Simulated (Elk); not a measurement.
**Energy of HgS along an even scaling of the cell**

System: HgS (Fm-3m, 2 atoms in the cell).
Method: Kohn-Sham DFT of a periodic cell, LDA, APW+lo converged, no spin polarisation (Elk 11.2.3 (patched build)).

The 7 runs differ only in the geometry, by an even scaling of the cell at fixed fractional positions. The structure derives from a Materials Project entry.

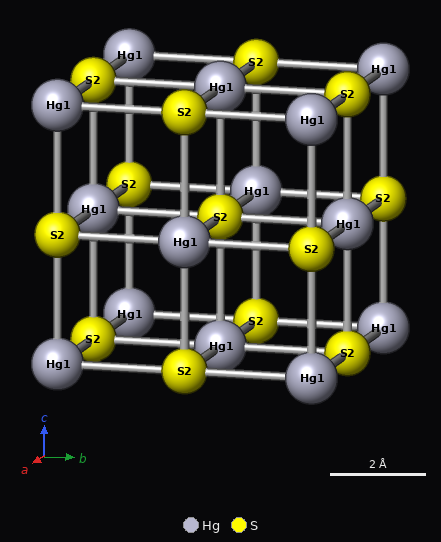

Figure 1. The structure of run 4 (ball-and-stick view of the cell 4 times as large as that of the calculation, set on its symmetry axes, seen slightly off an axis; atoms are numbered from 1 in the order of the input). An atom can appear more than once, as a periodic image.

**Input of run 4**
```
tasks
  0

xctype
  3

rgkmax
  10.0

gmaxvr
  20.0

lmaxapw
  10

lmaxo
  8

nrmtscf
  1.5

nxlo
  2

lorbcnd
  .true.

nempty
  8

epspot
  1e-06

epsengy
  1e-05

maxscl
  120

stype
  3

swidth
  0.001837466

tforce
  .true.

sppath
  './'

avec
  0.00000000000 5.27378152819 5.27378152819
  5.27378152819 0.00000000000 5.27378152819
  5.27378152819 5.27378152819 0.00000000000

atoms
  2
  'Hg.in'
  1
  0.0000000000 0.0000000000 0.0000000000   0.000 0.000 0.000
  'S.in'
  1
  0.5000000000 0.5000000000 0.5000000000   0.000 0.000 0.000

ngridk
  8 8 8
```

Command:
```bash
OMP_NUM_THREADS=2 elk
```

Lattice vectors (Å) and fractional positions of run 4:
```
   0.000000    2.790765    2.790765
   2.790765    0.000000    2.790765
   2.790765    2.790765    0.000000
Hg  0.000000  0.000000  0.000000
S   0.500000  0.500000  0.500000
```

Run 3 differs from it as follows:
```diff
-  0.00000000000 5.27378152819 5.27378152819
-  5.27378152819 0.00000000000 5.27378152819
-  5.27378152819 5.27378152819 0.00000000000
+  0.00000000000 5.23838595481 5.23838595481
+  5.23838595481 0.00000000000 5.23838595481
+  5.23838595481 5.23838595481 0.00000000000
```

**Results, with one run withheld**

| run | volume per atom (Å³) | free energy per atom, from the lowest run given (meV) |
| --- | --- | --- |
| 1 | 20.431 | 0.00 |
| 2 | 20.866 | 10.70 |
| 3 | 21.301 | ? |
| 4 | 21.736 | 42.99 |
| 5 | 22.170 | 63.68 |
| 6 | 22.605 | 86.86 |
| 7 | 23.040 | 112.19 |

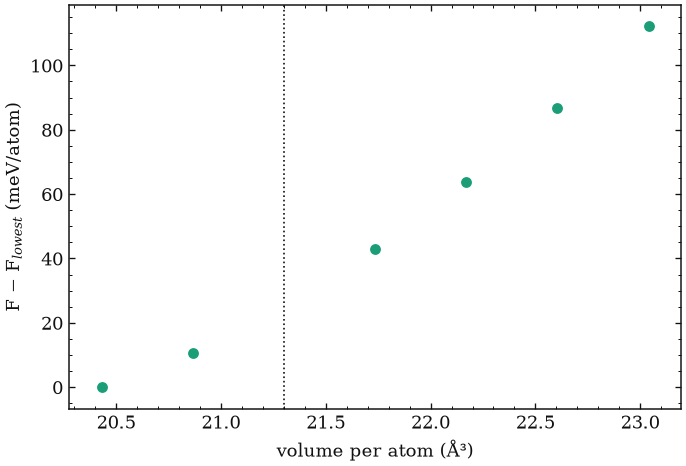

Figure 2. Free energy per atom of the runs given; the dotted line marks run 3.

Fit the runs given and predict run 3.

A cubic polynomial in V^(−2/3) (the Birch–Murnaghan form), fitted to the 6 runs given, misses them by at most 0.02 meV per atom. With x = V^(−2/3) − 0.12824 Å⁻², it reads F = 44.773 − 11471 x + 5.9822e+05 x² + 3.1472e+06 x³ (meV per atom). At run 3 it gives 25.19 meV per atom, and the run itself gives 25.19. The fit has no minimum inside this range.

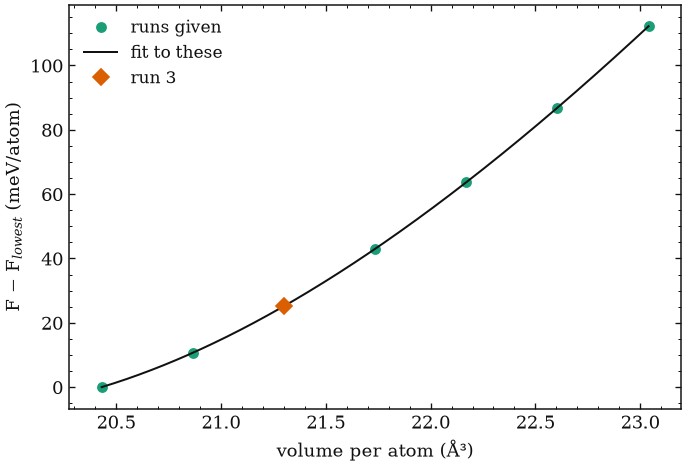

Figure 3. The fit and the withheld run.

**End of the output (run 3)**
```
[...]



Charges :
 core                        :    72.00000000
 valence                     :    24.00000000
 interstitial                :    2.894012029
 muffin-tins (core leakage)
  species : 1 (Hg)
   atom 1                    :    78.81154051     (  0.8279761524E-04)
  species : 2 (S)
   atom 1                    :    14.29444746     (  0.8430805320E-04)
 total in muffin-tins        :    93.10598797
 total calculated charge     :    95.99971709
 total charge                :    96.00000000
 error                       :   0.2829139967E-03

┌──────────────────────────────┐
│ Self-consistent loop stopped │
└──────────────────────────────┘

Wrote STATE.OUT

Forces :
 species :    1 (Hg)
  atom :    1
   Hellmann-Feynman          :    -0.00000000   -0.00000000   -0.00000000
   IBS                       :     0.00000000    0.00000000    0.00000000
   total force               :     0.00000000   -0.00000000    0.00000000
   total magnitude           :     0.00000000
 species :    2 (S)
  atom :    1
   Hellmann-Feynman          :     0.00000000   -0.00000000   -0.00000000
   IBS                       :    -0.00000000    0.00000000    0.00000000
   total force               :    -0.00000000    0.00000000   -0.00000000
   total magnitude           :     0.00000000
```

Notes: Spin–orbit coupling is left out, which matters for Hg.

Cost: 7 timed runs behind this (LDA equation of state; inputs of 2 atoms) took 27 to 30 s of wall time each (median 28 s), on 2 threads of Arm Neoverse V2. The hosts were shared, so the times are rough.
